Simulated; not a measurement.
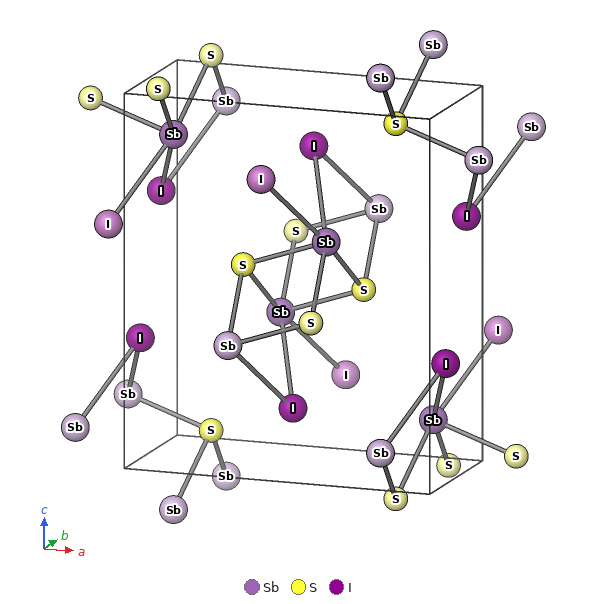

We look at a ball-and-stick model of the crystal slightly off an axis. The lines enclose the conventional unit cell; boundary atoms appear with their images. Bonded atoms from the next cells complete the picture, in fainter colours.

SbSI, space group Pnma (No. 62), a = 8.625 Å, b = 4.087 Å, c = 10.235 Å, α = 90.00°, β = 90.00°, γ = 90.00°. It goes back to a structure as deposited in the Crystallography Open Database. Earlier steps of the study may have refined or changed the cell and positions. A calculation with the program used it as input.

This one geometry was computed with an electronic-structure code (DFT, plane waves, PAW) at five levels of theory: LDA, r2SCAN, PBE, HSE06 and PBE0.

> Which level gives the highest pressure at this volume, and what does that say about its equilibrium volume?

Highest: PBE (1.8 GPa), which points to the largest equilibrium volume. Lowest, with the smallest volume: LDA (-2.0 GPa). Levels within 0.5 GPa of each other can't be told apart.

> How does the band gap change with the level of theory?

LDA: a gap of 1.50 eV, indirect; PBE: a gap of 1.62 eV, indirect; r2SCAN: a gap of 1.91 eV, indirect; HSE06: a gap of 2.28 eV, indirect; PBE0: a gap of 2.89 eV, indirect.

> Collect the results in a table.

| level | cutoff (eV) | k-mesh of the run's cell | gap (eV) | pressure (GPa) |
| --- | --- | --- | --- | --- |
| LDA | 420 | 4×6×4 | 1.50 | -2.0 |
| r2SCAN | 500 | 4×6×4 | 1.91 | 0.9 |
| PBE | 420 | 4×6×4 | 1.62 | 1.8 |
| HSE06 | 420 | 2×4×2 | 2.28 | 0.1 |
| PBE0 | 420 | 2×4×2 | 2.89 | 0.0 |

Gaps are taken on the k-mesh, the band path or extra points of each run.

Wall time of the runs with 12 atoms in the input: LDA single point, 20 s; PBE band structure, 39 s; r2SCAN single point, 41 s; HSE06 single point, 6.4 min; PBE0 single point, 6.5 min. They ran on 4 threads of Arm Neoverse V2. Launch command: `dft run input.yaml --threads 4 --pin off --max-ram 7372MiB --backend cpu --events-out ev --progress --plain --runs-dir out`. The times give a sense of scale, and aren't a controlled comparison. The hosts were shared, so the times are rough. The program was a development build.
